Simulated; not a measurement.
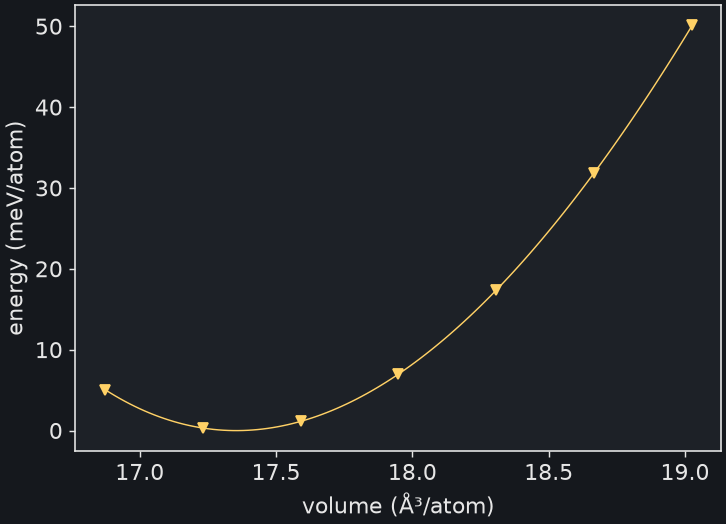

The plot gives the computed energy against volume for Ti₃In, space group Pm-3m (No. 221).

Structure:
```
In Ti
1.0
     4.15623    0.00000    0.00000
     0.00000    4.15623    0.00000
     0.00000    0.00000    4.15623
In Ti
1 3
Cartesian
  0.0000 0.0000 0.0000
  2.0781 2.0781 0.0000
  2.0781 0.0000 2.0781
  0.0000 2.0781 2.0781
```

Calculation: all-electron LAPW DFT, no spin polarisation; energies at scaled volumes of the given cell, shape and fractions fixed, counted from the fit's minimum, third-order Birch-Murnaghan fit. Level: PBEsol.

- k mesh: 7×7×7
- occupations: Fermi–Dirac
- smearing width: 0.05 eV
- potentials: all electron LAPW, scalar relativistic
- program settings: basis error eV/atom 0.001

From this curve and the settings, what does the calculation give for the pressure at the same points?

The pressure falls from 3.46 GPa at volume 16.87 Å³/atom to −8.90 GPa at 19.03 Å³/atom, and changes sign near 17.36 Å³/atom.

| volume (Å³/atom) | pressure (GPa) |
| --- | --- |
| 16.87 | 3.46 |
| 17.23 | 0.83 |
| 17.59 | −1.53 |
| 17.95 | −3.66 |
| 18.31 | −5.59 |
| 18.67 | −7.33 |
| 19.03 | −8.90 |

The PBEsol equation of state behind this (4 atoms in its input) took 95 s (wall time) on 2 threads of Arm Neoverse N1. The host was shared, so the time is rough. The program was a development build.
